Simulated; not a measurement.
Given this structure:

```xyz
6
Lattice="4.6250 0.0000 0.0000 0.0000 4.6250 0.0000 0.0000 0.0000 3.0520" Properties=species:S:1:pos:R:3 pbc="T T T"
Mg    0.0000    0.0000    0.0000
Mg    2.3125    2.3125    1.5260
F     1.4014    1.4014    0.0000
F     0.9111    3.7139    1.5260
F     3.2236    3.2236    0.0000
F     3.7139    0.9111    1.5260
```

Q: What does this file describe?

A: Chemical formula MgF2. It is primitive tetragonal, space group P4_2/mnm (No. 136). In terms of structure types, this is rutile. Atoms per cell: 6 (2 Mg, 4 F). The polyhedra are MgF6 octahedra; they share corners and edges. Each Mg is bonded to six F in a distorted octahedral arrangement at 1.98 to 2.00 Å. F is coordinated by three Mg at 1.98 to 2.00 Å. The bonds build a three-dimensional framework.

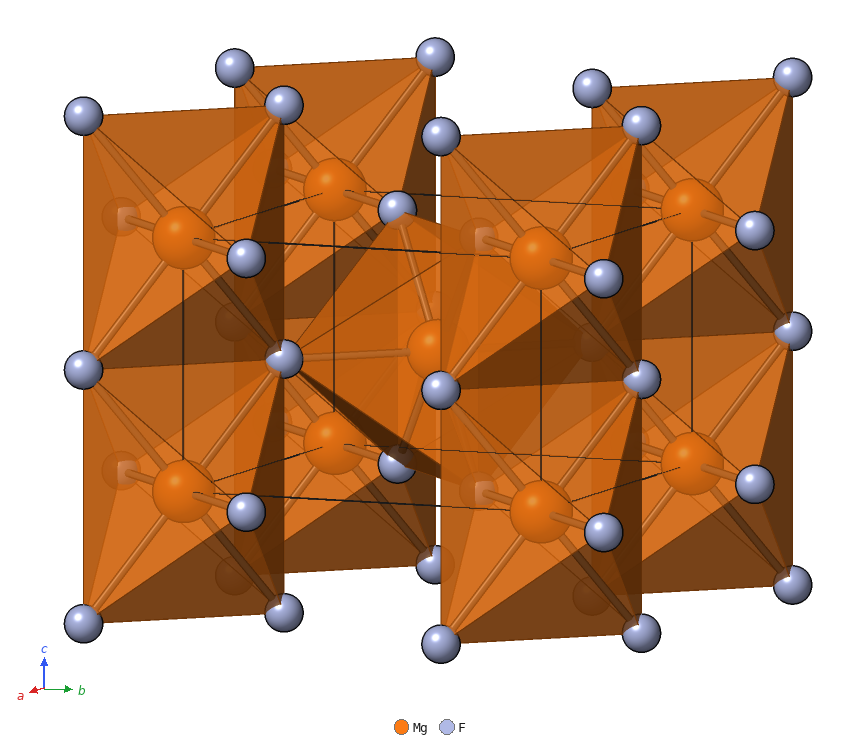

Crystal structure, polyhedral style, seen slightly off an axis. The edges of the conventional unit cell are marked. Some atoms of the next cells are drawn as well. Colours: magnesium orange, fluorine light blue.

The structure comes from a structure as deposited in the Crystallography Open Database. Earlier steps of the study may have refined or changed the cell and positions. The program was used for an electronic-structure calculation on it.

At this level of theory the cell isn't at rest (compressed, at 5 GPa), so its distances can differ from those at equilibrium, the more so the softer the solid.

Cost: a run of the PBE single point behind this (6 atoms in its input) took 2.1 s of wall time on one thread of Intel Xeon 6975P-C (Granite Rapids). Launch command: `dft run input.yaml --threads 1 --pin off --max-ram 2560MiB --backend cpu --events-out ev --progress --plain --runs-dir out`. The host was shared, and the program was a development build.
